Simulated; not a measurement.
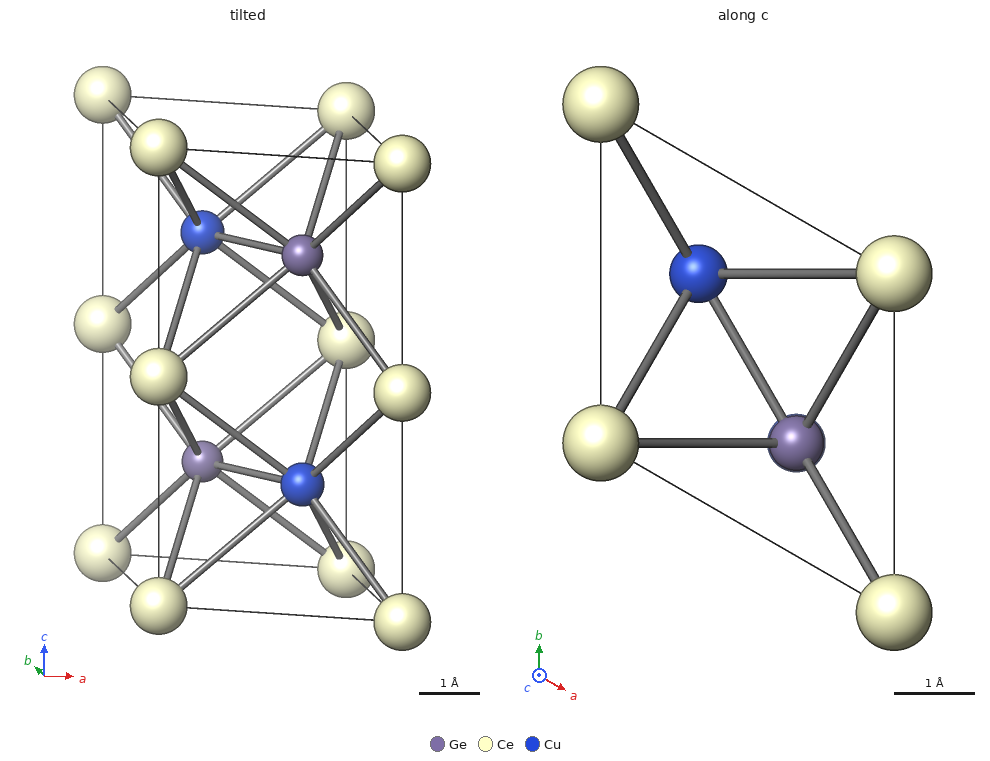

Crystal structure, ball-and-stick style, seen slightly off an axis and along the c axis. One conventional unit cell is outlined, and atoms on its boundary appear in each equivalent place.

Edges and angles: a = 4.28 Å, b = 4.28 Å, c = 7.87 Å, α = 90.00°, β = 90.00°, γ = 120.00°.

Q: Find the formula by counting the atoms in the cell.

A: CeCuGe. The cell holds 2 Ce, 2 Cu, 2 Ge, counting shared atoms by their share.

Q: Which of the 230 space groups is it?

A: P6_3/mmc (No. 194), with Ge on 2c, Ce on 2a and Cu on 2d.

Q: Which textbook structure type do you recognise?

A: ZrBeSi type.

Q: Is the bonded network molecular, chain-like, layered or three-dimensional?

A: The bonds build a three-dimensional framework.

About the cell: it is a structure as deposited in the Crystallography Open Database, scaled to 99.1 % of the listed volume, and it is unrelaxed. It was run through an electronic-structure code as a DFT input.

At this level of theory the cell isn't at rest (compressed, at 4 GPa), so its distances can differ from those at equilibrium, the more so the softer the solid.

Timing: the run behind this (6 atoms in its input) took 4.5 min of wall time on one thread (processor not recorded). Command: `dft run input.yaml --threads 1 --pin off --max-ram 2560MiB --backend cpu --events-out ev --progress --plain --runs-dir out`. The program was a development build.
